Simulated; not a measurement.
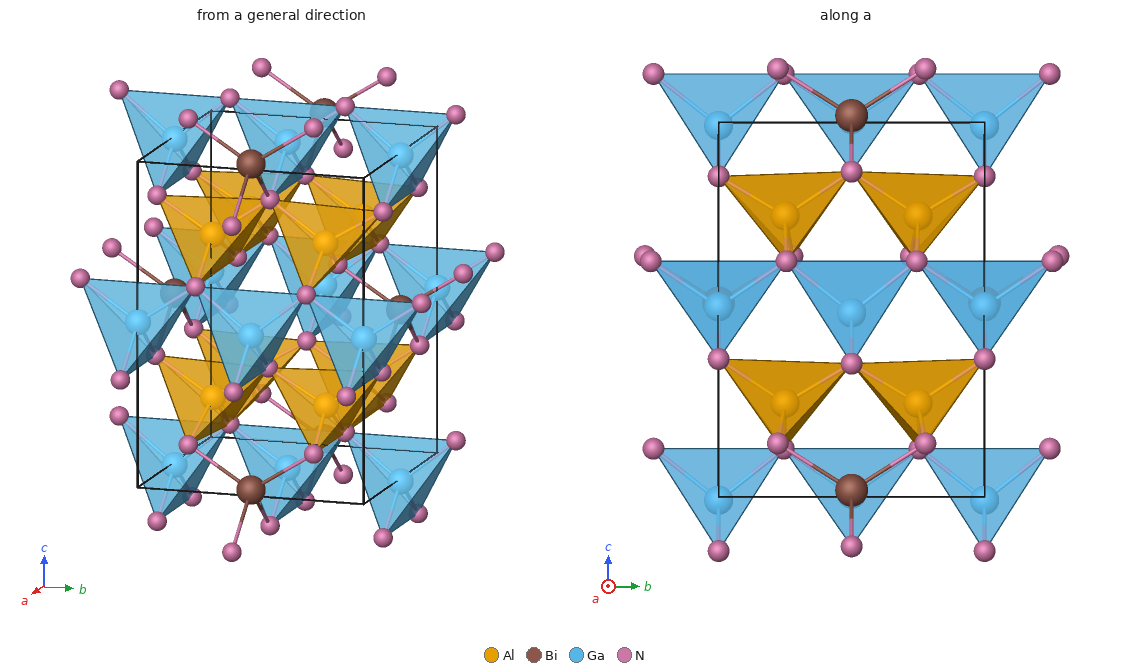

Polyhedral drawing of the structure, looking from a general direction and along the a axis. The parallelepiped is the conventional unit cell. Some neighbours outside the box are added.

Bonds shown: Al–N up to 2.38 Å, Bi–N up to 2.85 Å, Ga–N up to 2.46 Å (cut-off distances).

The composition is Al4Ga2BiN8.

What is Al bonded to?

Answer. Four N in a distorted tetrahedral arrangement.

Describe the coordination of Ga.

Answer. Four N in a distorted tetrahedral arrangement.

How far does the bonding extend?

Answer. The bonds build a three-dimensional framework.

Identify the polyhedra and their connectivity.

Answer. The polyhedra are AlN4 tetrahedra and GaN4 tetrahedra; they share corners.

The structure was taken from a structure listed in the Materials Project, repeated into a supercell with a point defect put in. Later steps of the study changed the cell or its atoms. It was run through an electronic-structure code as a DFT input.

Cost: a run of the PBE path search behind this (15 atoms in its input) needed 8.4 min of wall time on 4 threads of AMD EPYC 9R14 (Zen 4), with a peak memory of 2.3 GiB. The host was shared, so the time is rough. The program was a development build.
